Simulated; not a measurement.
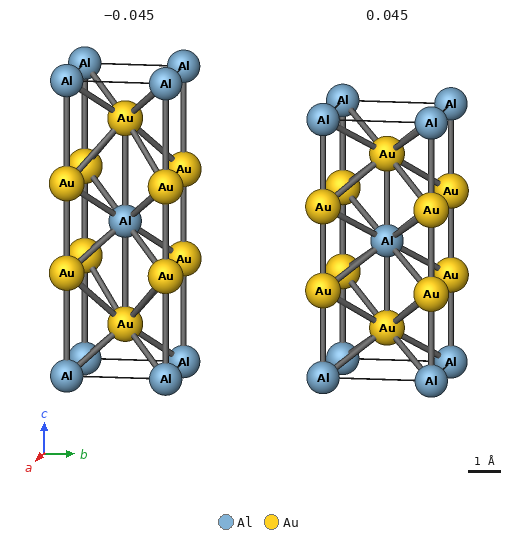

A crystal of AlAu2 (set up in I4/mmm), under biaxial strain in the a–b plane (c and atoms relaxed), with energies (extrapolated to zero smearing) counted from the relaxed crystal, which is the row at zero. The picture shows the first and the last member. The picture is a ball-and-stick view of the cell of the calculation, seen slightly off an axis.

Computed with an electronic-structure code: DFT PBE, scalar-relativistic, plane waves, PAW. (plane-wave cutoff 420 eV; k-point mesh 10 × 10 × 4; occupations gaussian; smearing width 0.1 eV; no spin polarisation; force threshold 0.008 eV/Å)

```tsv
strain	energy (meV/atom)	a (Å)	c (Å)
−0.045	21.18	3.217	9.606
−0.03	11.31	3.268	9.288
−0.015	?	?	?
0.0	0.00	3.369	8.906
0.015	2.09	3.420	8.727
0.03	6.89	3.470	8.548
0.045	14.00	3.521	8.393
```

Estimate the missing row from the others, and compare with the calculation.

Answer. A parabola through three neighbouring rows (−0.045, −0.03, 0.0) gives, with Lagrange weights, (−0.3333)(21.18) + (1.0000)(11.31) + (0.3333)(0.00) = 4.25 meV/atom. The calculation gives 2.18 meV/atom (a = 3.318 Å, c = 9.082 Å). The estimate is 2.07 meV/atom too high. The miss is large: three rows don't fix the curve here, or the series isn't smooth. From the first member to the last: Al–Au 3.347 → 2.830 Å, Au–Au 2.912 → 2.733 Å, Al–Au 2.701 → 2.840 Å.

The whole series:

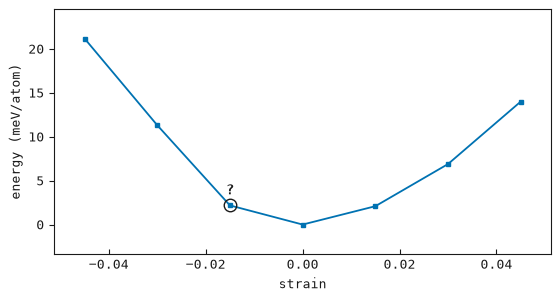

Wall times with 6 atoms in the input, where recorded: PBE single point, 14 s; PBE cell relaxation (6 runs), 51 s to 1.7 min each. They ran on one thread (processor not recorded). Launch command of the longest: `dft run input.yaml --threads 1 --pin off --max-ram 1331MiB --backend cpu --events-out ev --progress --plain --runs-dir out`. Each time covers all that its run computed. The program was a development build.
